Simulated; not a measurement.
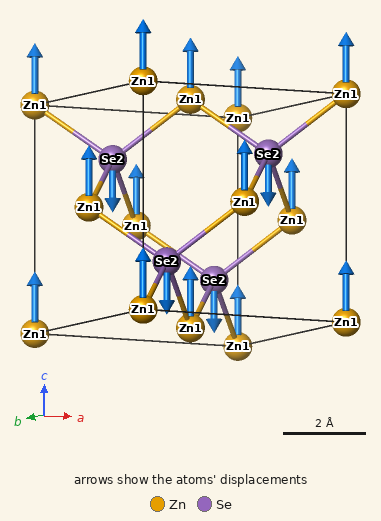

The lowest optical mode of a crystal of ZnSe relaxed at 2 GPa, space group F-43m (No. 216), at the zone centre. The blue arrows give the relative displacements of the atoms. A ball-and-stick model of the conventional cell (4 times the calculation's cell), seen from a free direction. Lengths and directions refer to the drawn axes.

Level of theory: DFT PBE, scalar-relativistic, plane waves, PAW.

Input file:
```yaml
crystal:
  lattice:
    - [0.0, 2.8353109284, 2.8353109284]
    - [2.8353109284, 0.0, 2.8353109284]
    - [2.8353109284, 2.8353109284, 0.0]
  atoms:
    - { symbol: Zn, position: [0.0, 0.0, 0.0] }
    - { symbol: Se, position: [0.75, 0.75, 0.75] }
basis:
  ecutwfc: 420
kpoints:
  mp_grid: { grid: [8, 8, 8] }
hamiltonian:
  xc: pbe
scf:
  occupations: { method: fixed }
output:
  eigenvalues: true
phonons:
  method: dfpt
  dielectric: true
  rigid_motions: translations
  eigenvectors: true
```

Launched with:
```bash
dft run input.yaml --threads 1 --pin off --max-ram 3072MiB --backend cpu --events-out ev --progress --plain --runs-dir out
```

Frequencies are those without the non-analytic (LO–TO) term.

Question: Is the structure stable against all modes at this point?

Answer: Yes: this softest mode has a real frequency, and so have all others here. That speaks for this wave vector alone: the rest of the zone isn't judged here. This is the T₂ mode (triply degenerate; one member of the set is drawn) at 206 cm⁻¹, the only optical level, infrared- and Raman-active by symmetry. The Zn sublattice moves against the Se sublattice, along c; the kinetic energy is shared as Zn 55 %, Se 45 %. Its infrared intensity is 8.2 (D/Å)²/amu for the set. The value is the transverse one; the longitudinal partner lies at 245 cm⁻¹.

Run time: a run of the PBE phonon calculation behind this took 69 s (wall time) on one thread of Arm Neoverse V2, with a peak memory of 0.74 GiB. The host was shared with other jobs. The program was a development build.
